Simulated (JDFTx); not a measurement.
# Geometry relaxation of Bi2S2O (part 4 of 4)

The same run, continued: Bi2S2O (P4/nmm, 10 atoms in the cell); Kohn-Sham DFT of a periodic cell, PBEsol, PseudoDojo-SR-PBEsol-0.4.1-standard, no spin polarisation (JDFTx 1.7.0 (patched build)); cutoff 1142.88 eV, 3×3×1 k-mesh, fermi-dirac of 0.05 eV. The structure derives from a Materials Project entry.

Geometry of the input (Å; fractional positions):
```
3.9541  0.0000  0.0000
0.0000  3.9541  0.0000
0.0000  0.0000  14.0506
Bi 0.0000  0.5000  0.4109
Bi 0.5000  0.0000  0.5891
Bi 0.5000  0.0000  0.1335
Bi 0.0000  0.5000  0.8665
S  0.5000  0.0000  0.3125
S  0.0000  0.5000  0.6875
S  0.0000  0.5000  0.1057
S  0.5000  0.0000  0.8943
O  0.5000  0.5000  0.5000
O  0.0000  0.0000  0.5000
```

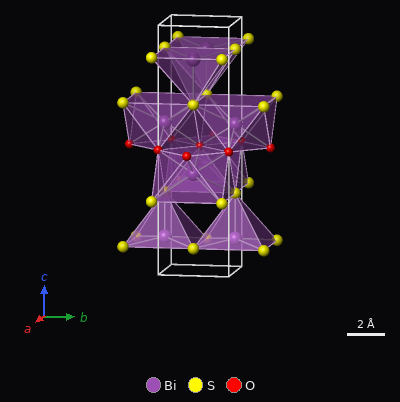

*The geometry at step 9 of the log (polyhedral view of the cell of the calculation, seen slightly off an axis; polyhedra are completed across the faces of the cell).*

### Trajectory as extended XYZ, continued
```
10
Lattice="3.9332 0.0000 0.0000 0.0000 3.9332 0.0000 0.0000 0.0000 13.8531" Properties=species:S:1:pos:R:3:forces:R:3 step=8 energy=-9756.56014
Bi    0.0000    1.9666    5.6600    0.0000   0.0000  -0.0016
Bi    1.9666    0.0000    8.1930    0.0000   0.0000   0.0016
Bi    1.9666    0.0000    1.8390    0.0000   0.0000   0.0058
Bi    0.0000    1.9666   12.0140    0.0000   0.0000  -0.0058
S     1.9666    0.0000    4.3541    0.0000   0.0000  -0.0033
S     0.0000    1.9666    9.4990    0.0000   0.0000   0.0033
S     0.0000    1.9666    1.5056    0.0000   0.0000   0.0011
S     1.9666    0.0000   12.3474    0.0000   0.0000  -0.0011
O     1.9666    1.9666    6.9265    0.0000   0.0000   0.0000
O     0.0000    0.0000    6.9265    0.0000   0.0000   0.0000
10
Lattice="3.9331 0.0000 0.0000 0.0000 3.9331 0.0000 0.0000 0.0000 13.8539" Properties=species:S:1:pos:R:3:forces:R:3 step=9 energy=-9756.56015
Bi    0.0000    1.9666    5.6603    0.0000   0.0000  -0.0004
Bi    1.9666    0.0000    8.1935    0.0000   0.0000   0.0004
Bi    1.9666    0.0000    1.8396    0.0000   0.0000   0.0002
Bi    0.0000    1.9666   12.0142    0.0000   0.0000  -0.0002
S     1.9666    0.0000    4.3542    0.0000   0.0000   0.0014
S     0.0000    1.9666    9.4996    0.0000   0.0000  -0.0014
S     0.0000    1.9666    1.5058    0.0000   0.0000   0.0013
S     1.9666    0.0000   12.3480    0.0000   0.0000  -0.0013
O     1.9666    1.9666    6.9269    0.0000   0.0000   0.0000
O     0.0000    0.0000    6.9269    0.0000   0.0000   0.0000
```

### Summary

- outcome: converged
- space group (tolerance 0.01 Å): P4/nmm (129)
- electrons treated: 96
- free energy: −9756.5601 eV
- gap on the k-point mesh: 1.86 eV
- pressure: 0.00 GPa
- final volume: 214.31 Å³
- largest force (length of the vector) at the end: 0.001 eV/Å
- final cell: a = 3.933 Å, b = 3.933 Å, c = 13.854 Å, α = 90.00°, β = 90.00°, γ = 90.00°
- hardware: 2 threads of AMD EPYC (Zen 5), 64 GiB of memory available, shared host
- wall time: 5.1 min (CPU time 9.4 min)
- peak memory: 0.44 GiB

Points of doubt noted for this run: coarse mesh. Spin–orbit coupling is left out, which matters for Bi.
